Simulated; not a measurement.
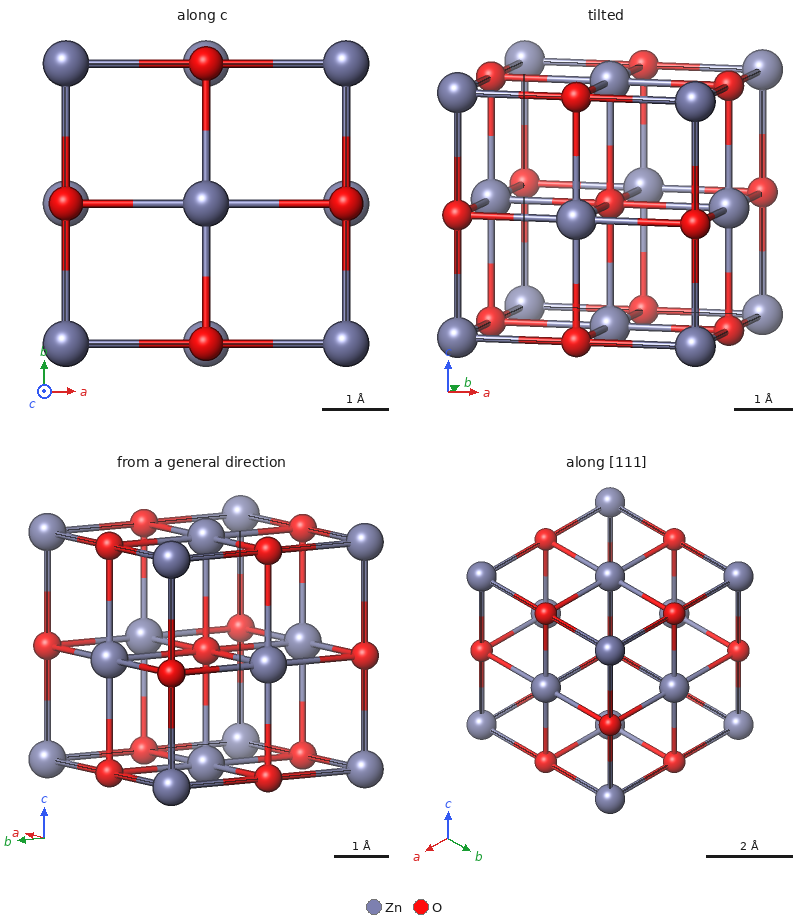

Crystal structure, ball-and-stick style, seen along the c axis, slightly off an axis, from a general direction and along [111]. Atoms at the boundary of the conventional unit cell (the box) are drawn once for each face, edge or corner they touch.

The box has a = 4.268 Å, b = 4.268 Å, c = 4.268 Å, α = 90.00°, β = 90.00°, γ = 90.00°.

Pairs joined by sticks: O–Zn up to 2.44 Å (cut-off distances).

### Count the atoms and give the formula.

ZnO. The cell holds 4 Zn, 4 O, counting shared atoms by their share.

### What are the crystal system and the lattice centring?

Face-centred cubic.

### What are the neighbours of O?

Each O has six Zn in an octahedral arrangement at about 2.1 Å.

It goes back to a structure listed in the Materials Project, with elements exchanged, so it need not be a known form of the compound. The structure drawn was relaxed with DFT r2SCAN, scalar-relativistic, plane waves, PAW.

Run time: the r2SCAN cell relaxation behind this (2 atoms in its input) took 18 s of wall time on one thread of AMD EPYC 7R43 (Zen 3), with a peak memory of 0.42 GiB. The host was shared with other jobs. The program was a development build.
